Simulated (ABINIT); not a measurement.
# MoSe2 (R3m) in ABINIT: single point with BLYP

Aim: the single point of MoSe2 with BLYP.

Everything below comes from runs of ABINIT 10.8.3 (patched build). Logs are shortened: lines on timing, memory, paths and dates and some standing lists are left out, and cuts for length are marked. The log counts tension as positive stress, the text compression.

## 1. The crystal as given

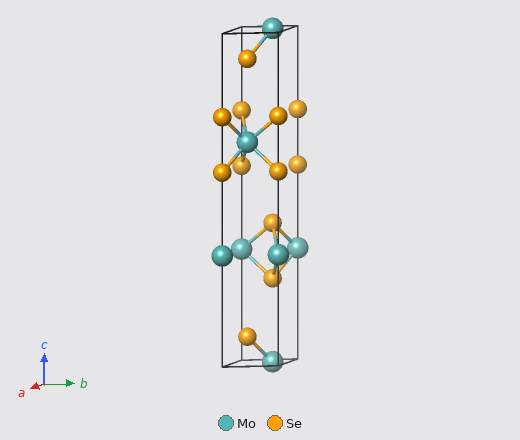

The structure, seen slightly off an axis (molybdenum teal, selenium orange).

Measurements of this composition are mostly on another form, of space group No. 194.

## 2. Single point, BLYP

The input, run.abi:

```
# Pseudopotentials
pp_dirpath "./"
pseudos "Mo.upf, Se.upf"

# Structure
acell 6.7376330108 6.7376330108 6.7376330112 Angstrom
rprim
     0.2442995229     0.1410463954     0.9593871260
    -0.2442995229     0.1410463954     0.9593871260
     0.0000000000    -0.2820927909     0.9593871259
ntypat 2
znucl 42 34
natom 3
typat 1 2 2
xred
     0.6667000000     0.6667000000     0.6667000000
     0.2503666667     0.2503666667     0.2503666667
     0.4167000000     0.4167000000     0.4167000000

# Plane-wave basis
ecut 1170.089609 eV

# k points
kptopt 1
ngkpt 7 7 7
nshiftk 1
shiftk 0.0 0.0 0.0

# Exchange and correlation
ixc -106131

# Bands and occupations
nband 28
occopt 3
tsmear 0.00183747

# SCF cycle
nstep 100
tolvrs 1.0e-10

# Output
iomode 3
prtwf 0
prteig 0
prtebands 0
enunit 2
prtden 1
prtvha 1
prtvclmb 1
prtpot 1
prtelf 1
```

Potentials or basis: PseudoDojo NC SR PBE v0.4.1 standard.

The run is started by

```
> abinit run.abi > log 2>&1
```

run.abo:

```text
.Version 10.8.3 of ABINIT
 Symmetries : space group R3 m (#160); Bravais hR (rhombohedral)
================================================================================
 Values of the parameters that define the memory need of the present run
     intxc =       0    ionmov =       0      iscf =       7    lmnmax =       6
     lnmax =       6     mgfft =      80  mpssoang =       3    mqgrid =    3001
     natom =       3  nloc_mem =       1    nspden =       1   nspinor =       1
    nsppol =       1      nsym =       6    n1xccc =    2501    ntypat =       2
    occopt =       3   xclevel =       2
       mpw =        5551          nfft =      512000          nkpt =          44
================================================================================
================================================================================

--------------------------------------------------------------------------------
------------- Echo of variables that govern the present computation ------------
--------------------------------------------------------------------------------
 -outvars: echo values of preprocessed input variables --------
            acell      1.2732281127E+01  1.2732281127E+01  1.2732281128E+01 Bohr
              amu      9.59400000E+01  7.89600000E+01
             ecut      4.30000000E+01 Hartree
           enunit           2
              ixc     -106131
         kptrlatt        7    0    0      0    7    0      0    0    7
          kptrlen      4.35468629E+01
            natom           3
            nband          28
            ngfft          80      80      80
             nkpt          44
            nstep         100
             nsym           6
           ntypat           2
           occopt           3
        prtebands           0
           prteig           0
           prtelf           1
           prtpot           1
         prtvclmb           1
           prtvha           1
            prtwf           0
            rprim      2.4429952290E-01  1.4104639540E-01  9.5938712600E-01
                      -2.4429952290E-01  1.4104639540E-01  9.5938712600E-01
                       0.0000000000E+00 -2.8209279090E-01  9.5938712590E-01
          spgroup         160
           tolvrs      1.00000000E-10
           tsmear      1.83747000E-03 Hartree
            typat      1  2  2
           xangst     -2.9897152508E-17 -5.2442652001E-10  1.2928643140E+01
                      -2.3005541824E-17 -1.9693851644E-10  4.8551091765E+00
                       2.7237595154E-18 -3.2777656255E-10  8.0806443626E+00
            xcart     -5.6497430184E-17 -9.9102249598E-10  2.4431594715E+01
                      -4.3474173425E-17 -3.7215985971E-10  9.1748266549E+00
                       5.1471595169E-18 -6.1940793371E-10  1.5270204766E+01
             xred      6.6670000000E-01  6.6670000000E-01  6.6670000000E-01
                       2.5036666670E-01  2.5036666670E-01  2.5036666670E-01
                       4.1670000000E-01  4.1670000000E-01  4.1670000000E-01
            znucl       42.00000   34.00000

================================================================================

 chkinp: Checking input parameters for consistency.

================================================================================
== DATASET  1 ==================================================================

--- !DatasetInfo
iteration_state: {dtset: 1, }
dimensions: {natom: 3, nkpt: 44, mband: 28, nsppol: 1, nspinor: 1, nspden: 1, mpw: 5551, }
cutoff_energies: {ecut:  43.0, pawecutdg:  -1.0, }
electrons: {nelect:   4.60000000E+01, charge:   0.00000000E+00, occopt:   3.00000000E+00, tsmear:   1.83747000E-03, }
meta: {optdriver: 0, ionmov: 0, optcell: 0, iscf: 7, paral_kgb: 0, }
...

 Real(R)+Recip(G) space primitive vectors, cartesian coordinates (Bohr,Bohr^-1):
 R(1)=  3.1104902  1.7958424 12.2151866  G(1)=  0.1607464  0.0928070  0.0272884
 R(2)= -3.1104902  1.7958424 12.2151866  G(2)= -0.1607464  0.0928070  0.0272884
 R(3)=  0.0000000 -3.5916847 12.2151866  G(3)=  0.0000000 -0.1856139  0.0272884
 Unit cell volume ucvol=  4.0940053E+02 bohr^3
 Angles (23,13,12)=  2.82808830E+01  2.82808830E+01  2.82808830E+01 degrees

 getcut: wavevector=  0.0000  0.0000  0.0000  ngfft=  80  80  80
         ecut(hartree)=     43.000   => boxcut(ratio)=   2.12876

--- Pseudopotential description ------------------------------------------------
- pspini: atom type   1  psp file is ./Mo.upf
12 -101130 2 -1 1640                          pspcod,pspxc,lmax,lloc,mmax
     nproj     2     2     2

- pspini: atom type   2  psp file is ./Se.upf
12 -101130 2 -1 1214                          pspcod,pspxc,lmax,lloc,mmax
     nproj     2     2     2

   3.45108448E+03                                ecore*ucvol(ha*bohr**3)
--------------------------------------------------------------------------------

================================================================================

--- !BeginCycle
iteration_state: {dtset: 1, }
solver: {iscf: 7, nstep: 100, nline: 4, wfoptalg: 0, }
tolerances: {tolvrs: 1.00E-10, }
...

     iter   Etot(hartree)      deltaE(h)  residm     vres2
 ETOT  1  -311.21126398018    -3.112E+02 2.099E+00 6.885E+03
 ETOT  2  -311.35403149795    -1.428E-01 5.375E-02 7.192E+04
 ETOT  3  -312.39217778495    -1.038E+00 2.265E-02 7.605E+01
 ETOT  4  -312.39264658152    -4.688E-04 8.490E-03 4.306E+01
 ETOT  5  -312.39290313425    -2.566E-04 2.291E-03 6.701E+00
 ETOT  6  -312.39298978833    -8.665E-05 1.333E-03 1.072E+00
 ETOT  7  -312.39299740146    -7.613E-06 2.126E-04 2.656E-03
 ETOT  8  -312.39299746920    -6.774E-08 1.888E-04 2.193E-04
 ETOT  9  -312.39299747180    -2.600E-09 3.884E-05 9.547E-06
 ETOT 10  -312.39299747191    -1.058E-10 5.663E-05 5.714E-07
 ETOT 11  -312.39299747192    -1.256E-11 1.591E-05 1.504E-08
 ETOT 12  -312.39299747194    -1.876E-11 2.328E-05 1.336E-08
 ETOT 13  -312.39299747191     2.655E-11 6.456E-06 5.035E-11

 At SCF step   13       vres2   =  5.03E-11 < tolvrs=  1.00E-10 =>converged.

 Compute ELF
--------------------------------------------------------------------------------

 Compute kinetic energy density

 Compute gradient of the electron density
 Electron Localization Function (ELF) [min:0;max:1]
)     Maximum=    8.7504E-01  at reduced coord.    0.4750    0.4750    0.4750
)     Minimum=    0.0000E+00  at reduced coord.    0.2500    0.2500    0.2500
   Integrated=    1.3982E+02

--------------------------------------------------------------------------------
 End of ELF section

 Cartesian components of stress tensor (hartree/bohr^3)
  sigma(1 1)= -4.51851832E-04  sigma(3 2)= -1.22154088E-12
  sigma(2 2)= -4.51851869E-04  sigma(3 1)=  0.00000000E+00
  sigma(3 3)= -5.51349306E-04  sigma(2 1)=  0.00000000E+00

--- !ResultsGS
iteration_state: {dtset: 1, }
comment   : Summary of ground state results
lattice_vectors:
- [  3.1104902,   1.7958424,  12.2151866, ]
- [ -3.1104902,   1.7958424,  12.2151866, ]
- [  0.0000000,  -3.5916847,  12.2151866, ]
lattice_lengths: [  12.73228,   12.73228,   12.73228, ]
lattice_angles: [ 28.281,  28.281,  28.281, ] # degrees, (23, 13, 12)
lattice_volume:   4.0940053E+02
convergence: {deltae:  2.655E-11, res2:  5.035E-11, residm:  6.456E-06, diffor: null, }
etotal    :  -3.12392997E+02
entropy   :   0.00000000E+00
fermie    :   3.25674116E-01
cartesian_stress_tensor: # hartree/bohr^3
- [ -4.51851832E-04,   0.00000000E+00,   0.00000000E+00, ]
- [  0.00000000E+00,  -4.51851869E-04,  -1.22154088E-12, ]
- [  0.00000000E+00,  -1.22154088E-12,  -5.51349306E-04, ]
pressure_GPa:   1.4270E+01
xred      :
- [  6.6670E-01,   6.6670E-01,   6.6670E-01, Mo]
- [  2.5037E-01,   2.5037E-01,   2.5037E-01, Se]
- [  4.1670E-01,   4.1670E-01,   4.1670E-01, Se]
cartesian_forces: # hartree/bohr
- [ -7.98123763E-20,  -2.25429924E-13,   2.21611098E-03, ]
- [  9.87514704E-21,   2.93739637E-12,  -2.88763509E-02, ]
- [  6.99372293E-20,  -2.71196645E-12,   2.66602399E-02, ]
force_length_stats: {min:   2.21611098E-03, max:   2.88763509E-02, mean:   1.92509006E-02, }
...

 Integrated electronic density in atomic spheres:
 ------------------------------------------------
 Atom  Sphere_radius  Integrated_density
    1        2.00000         10.57379975
    2        2.00000         13.33084576
    3        2.00000         13.33029756
================================================================================

 ----iterations are completed or convergence reached----

 Mean square residual over all n,k,spin=   72.926E-10; max=  64.557E-07
 reduced coordinates (array xred) for    3 atoms
       0.666700000000      0.666700000000      0.666700000000
       0.250366666700      0.250366666700      0.250366666700
       0.416700000000      0.416700000000      0.416700000000
 rms dE/dt=  2.7761E-01; max dE/dt=  3.5273E-01; dE/dt below (all hartree)
    1      -0.027069599276     -0.027069599276     -0.027069599276
    2       0.352730624713      0.352730624713      0.352730624713
    3      -0.325659195726     -0.325659195726     -0.325659195726

 cartesian coordinates (angstrom) at end:
    1     -0.00000000000000    -0.00000000052443    12.92864314019196
    2     -0.00000000000000    -0.00000000019694     4.85510917648670
    3      0.00000000000000    -0.00000000032778     8.08064436255885

 cartesian forces (hartree/bohr) at end:
    1     -0.00000000000000    -0.00000000000023     0.00221611098306
    2      0.00000000000000     0.00000000000294    -0.02887635092438
    3      0.00000000000000    -0.00000000000271     0.02666023994132
 frms,max,avg= 1.3121328E-02 2.8876351E-02   0.000E+00  0.000E+00 -4.993E-08 h/b

 cartesian forces (eV/Angstrom) at end:
    1     -0.00000000000000    -0.00000000001159     0.11395700858324
    2      0.00000000000000     0.00000000015105    -1.48488166671063
    3      0.00000000000000    -0.00000000013945     1.37092465812739
 frms,max,avg= 6.7472580E-01 1.4848817E+00   0.000E+00  0.000E+00 -2.568E-06 e/A
 length scales= 12.732281127287 12.732281127287 12.732281128043 bohr
              =  6.737633010800  6.737633010800  6.737633011200 angstroms
 Fermi (or HOMO) energy (hartree) =   0.32567   Average Vxc (hartree)=  -0.39174
 Eigenvalues (hartree) for nkpt=  44  k points:
 kpt#   1, nband= 28, wtk=  0.00292, kpt=  0.0000  0.0000  0.0000 (reduced coord)
  -1.94520   -1.44294   -1.44294   -1.44281   -1.44281   -1.44106   -1.44106   -1.44089
  -1.44089   -1.44029   -1.44009   -0.99580   -0.98971   -0.98971   -0.24481   -0.19248
   0.07027    0.20218    0.20218    0.24016    0.24016    0.27091    0.27601    0.39477
   0.39477    0.41049    0.41049    0.50581
      occupation numbers for kpt#   1
   2.00000    2.00000    2.00000    2.00000    2.00000    2.00000    2.00000    2.00000
   2.00000    2.00000    2.00000    2.00000    2.00000    2.00000    2.00000    2.00000
   2.00000    2.00000    2.00000    2.00000    2.00000    2.00000    2.00000    0.00000
   0.00000    0.00000    0.00000    0.00000
 prteigrs : prtvol=0 or 1, do not print more k-points.

 Fermi (or HOMO) energy (eV) =   8.86204   Average Vxc (eV)= -10.65967
 Eigenvalues (   eV  ) for nkpt=  44  k points:
 kpt#   1, nband= 28, wtk=  0.00292, kpt=  0.0000  0.0000  0.0000 (reduced coord)
 -52.93156  -39.26430  -39.26430  -39.26073  -39.26073  -39.21314  -39.21314  -39.20873
 -39.20873  -39.19235  -39.18679  -27.09716  -26.93141  -26.93141   -6.66161   -5.23767
   1.91208    5.50157    5.50157    6.53502    6.53502    7.37171    7.51059   10.74224
  10.74224   11.17008   11.17008   13.76386
 prteigrs : prtvol=0 or 1, do not print more k-points.

--- !EnergyTerms
iteration_state     : {dtset: 1, }
comment             : Components of total free energy in Hartree
kinetic             :  1.79057504404387E+02
hartree             :  8.95430009336383E+01
xc                  : -5.84103433790359E+01
Ewald energy        : -1.80262044307487E+02
psp_core            :  8.42960423350188E+00
local_psp           : -2.53498296607802E+02
non_local_psp       : -9.72524226881473E+01
internal            : -3.12392997410945E+02
'-kT*entropy'       : -6.09698565195041E-08
total_energy        : -3.12392997471914E+02
total_energy_eV     : -8.50064651474803E+03
band_energy         : -3.68004372689548E+01
...

 Cartesian components of stress tensor (hartree/bohr^3)
  sigma(1 1)= -4.51851832E-04  sigma(3 2)= -1.22154088E-12
  sigma(2 2)= -4.51851869E-04  sigma(3 1)=  0.00000000E+00
  sigma(3 3)= -5.51349306E-04  sigma(2 1)=  0.00000000E+00

-Cartesian components of stress tensor (GPa)         [Pressure=  1.4270E+01 GPa]
- sigma(1 1)= -1.32939399E+01  sigma(3 2)= -3.59389736E-08
- sigma(2 2)= -1.32939410E+01  sigma(3 1)=  0.00000000E+00
- sigma(3 3)= -1.62212566E+01  sigma(2 1)=  0.00000000E+00

== END DATASET(S) ==============================================================
================================================================================

 -outvars: echo values of variables after computation  --------
            acell      1.2732281127E+01  1.2732281127E+01  1.2732281128E+01 Bohr
           etotal     -3.1239299747E+02
            fcart     -7.9812376312E-20 -2.2542992438E-13  2.2161109831E-03
                       9.8751470401E-21  2.9373963736E-12 -2.8876350924E-02
                       6.9937229272E-20 -2.7119664492E-12  2.6660239941E-02
            rprim      2.4429952290E-01  1.4104639540E-01  9.5938712600E-01
                      -2.4429952290E-01  1.4104639540E-01  9.5938712600E-01
                       0.0000000000E+00 -2.8209279090E-01  9.5938712590E-01
           strten     -4.5185183198E-04 -4.5185186902E-04 -5.5134930595E-04
                      -1.2215408839E-12  0.0000000000E+00  0.0000000000E+00
           xangst     -2.9897152508E-17 -5.2442652001E-10  1.2928643140E+01
                      -2.3005541824E-17 -1.9693851644E-10  4.8551091765E+00
                       2.7237595154E-18 -3.2777656255E-10  8.0806443626E+00
             xred      6.6670000000E-01  6.6670000000E-01  6.6670000000E-01
                       2.5036666670E-01  2.5036666670E-01  2.5036666670E-01
                       4.1670000000E-01  4.1670000000E-01  4.1670000000E-01
 Calculation completed.
```

Wall time 14 min (1 thread of Arm Neoverse V1, shared host); peak memory 0.33 GiB.

What came out:

* Free energy: -8500.6465 eV
* Pressure: 14.3 GPa
* Largest force: 1.485 eV/Å
* Band gap on the k mesh: 1.04 eV, indirect (least direct gap 1.80 eV)
* Valence electrons inside the program's atomic spheres: Mo 10.57; Se 13.33

Forces in eV/Å, atoms in the order of the input:
```
Mo   0.000  0.000  0.114
Se   0.000  0.000 -1.485
Se   0.000  0.000  1.371
```

Axes a, b and c in the maps are those of the conventional cell.

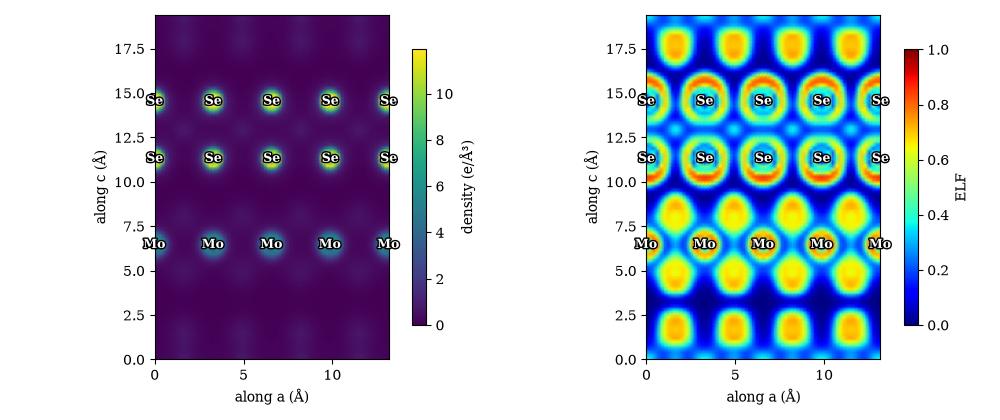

Density (left) and ELF (right) in the ac plane at y = 0.000 (fractional), which holds Mo and Se. Only atoms in the plane are labelled; the density scale stops at 11.91 e/Å³. Both are smooth pseudo-fields of the valence electrons: close to the nuclei they are not physical.

ELF peaks at 0.86 beside Se, off the lines to its neighbours, 1.0 Å from Se; 0.73 on the Se–Mo line, 1.0 Å from Se; 0.48 in the shell around Se, 0.5 Å from Se.

Caveat: the potentials were made for another functional, which shifts forces and pressure; an odd mesh through Γ misses points on the zone boundary, where band edges often lie. A hybrid or GW would open this gap; BLYP tends to underestimate it.
